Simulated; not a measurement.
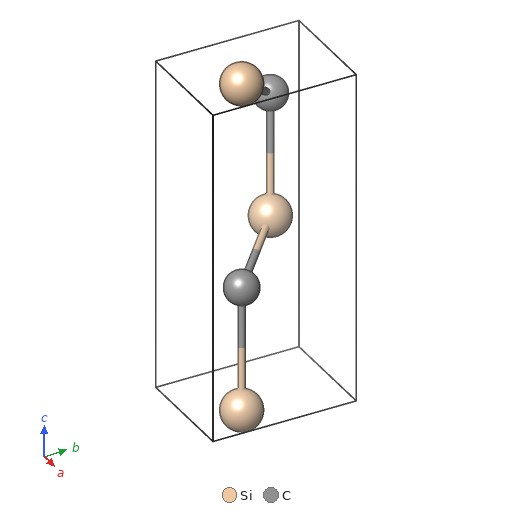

System: SiC, space group P6_3mc (No. 186). The picture shows the cell.

The given structure:
```yaml
crystal:
  lattice:
    - [3.07530, 0.00000, 0.00000]
    - [-1.53765, 2.66329, 0.00000]
    - [0.00000, 0.00000, 5.04834]
  atoms:
    - { symbol: Si, position: [0.33333, 0.66667, 0.49960] }
    - { symbol: Si, position: [0.66667, 0.33333, 0.99960] }
    - { symbol: C, position: [0.33333, 0.66667, 0.87540] }
    - { symbol: C, position: [0.66667, 0.33333, 0.37540] }
```

Method: energy, stress and cell of a relaxed crystal along a series of strains, atoms and what the cell freedom names relaxed within the symmetry; stress is positive in compression; plane waves with PAW datasets, Γ-centred k mesh; energies extrapolated to zero smearing. Level: r2SCAN, no spin polarisation.

wave cutoff 500 eV; k mesh 12×12×6; occupations Gaussian; smearing width 0.02 eV; strain kind stretch along c with a and b held; cell freedom cell held, only c stretched.

What does the calculation give for the energy change, stress zz and band gap against strain? The strain takes the values −6, −4, −2, 0, 2, 4, 6 %.

The energy rises on both sides of the starting structure, which is therefore the lowest of these points. The energy change is 71.55 meV/atom at strain −6 % and 60.35 meV/atom at 6 %; the lowest computed point is at strain 0 % (0.00 meV/atom), in a single well. The stress zz falls from 37.98 GPa at strain −6 % to −29.34 GPa at 6 %, and changes sign near 0 %. The band gap stays open and runs from 2.430 eV at strain −6 % to 2.427 eV at 6 %, with its largest value, 2.695 eV, at −2 %.

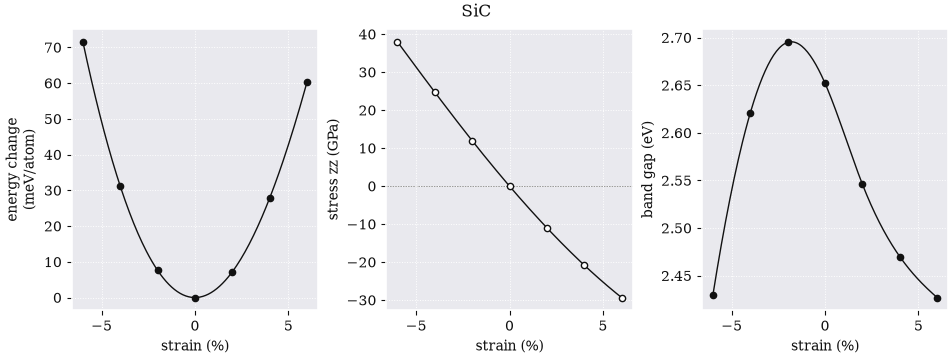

Wall times with 4 atoms in the input: r2SCAN single point, 6.9 s; r2SCAN relaxation (6 runs), 16 to 39 s each. They ran on one thread of Intel Xeon Platinum 8375C (Ice Lake). Launch command: `dft run input.yaml --threads 1 --pin off --max-ram 2560MiB --backend cpu --events-out ev --progress --plain --runs-dir out`. Each time covers all that its run computed. The hosts were shared, so the times are rough. The program was a development build.
